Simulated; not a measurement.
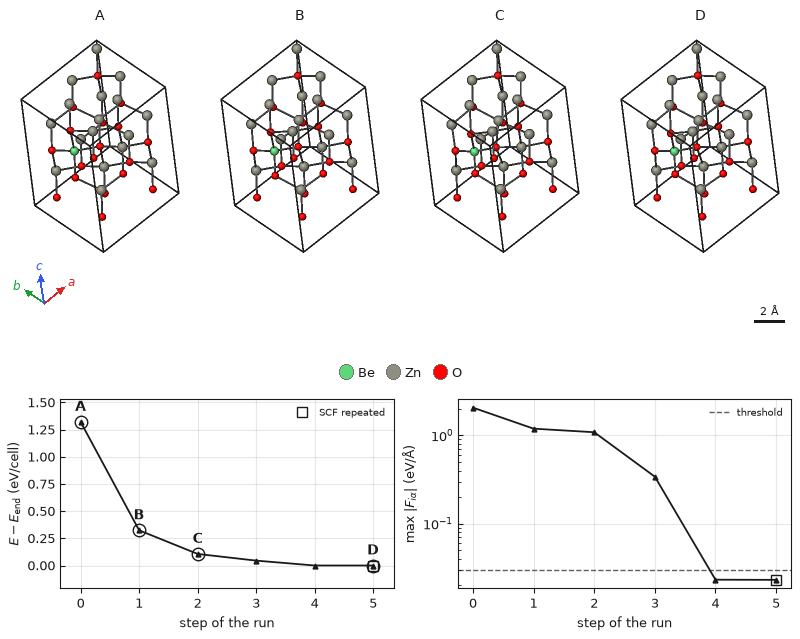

Frames of a relaxation of a defect cell of composition BeZn$_{17}$O$_{18}$, marked on the history of the run. Style: ball-and-stick. Shown: the cell of the calculation (origin shifted), from a free direction.

Computed with DFT PBE, scalar-relativistic, plane waves, PAW. Set-up: plane-wave cutoff 420 eV; k-point mesh 2 × 2 × 2; occupations gaussian; smearing width 0.02 eV; mesh shifted by (0.5, 0.5, 0.5); no spin polarisation; atoms relaxed in a fixed cell; force threshold 0.03 eV/Å; at most 40 steps.

Question: What happens along the run?

Answer: The largest moves, 0.26 Å, are those of O atoms. By element the largest moves are O 0.26 Å, Zn 0.08 Å, Be 0.03 Å. The cell doesn't change. Near-neighbour distances that change, for instance: Be–O 2.007 → 1.724 Å, Be–O 1.999 → 1.743 Å, O–Zn 1.999 → 2.049 Å, O–Zn 1.999 → 2.016 Å. Bond angles that change, for instance: O–Zn–O 108.7° → 115.8°, Zn–O–Zn 108.7° → 101.9°, O–Zn–O 110.3° → 116.9°. The energy falls by 1.320 eV per cell of the calculation in 4 accepted moves (5 points after the start). Largest force component: 2.1 eV/Å at the start, 0.023 eV/Å at the end. 1 step only repeated the SCF at the same geometry. The run took 32 s on 8 threads of Arm Neoverse V1, on a shared host, peak memory 1.2 GiB. From step 0 to 1: O atoms move most (0.15 Å), energy −0.997 eV per cell of the calculation. From step 1 to 2: O atoms move most (0.18 Å), energy −0.217 eV per cell of the calculation. From step 2 to 5: an O atom moves most (0.06 Å), energy −0.106 eV per cell of the calculation.

```tsv
step	E − E(0), meV/atom	largest force component, eV/Å	note
0	0.00	2.0658	
1	-27.69	1.1931	
2	-33.73	1.0871	
3	-35.43	0.3412	
4	-36.68	0.0232	
5	-36.68	0.0231	same geometry, SCF repeated
```

Limits of the set-up: the periodic images lie only 7.8 Å apart, so the values are limited by the cell's size.
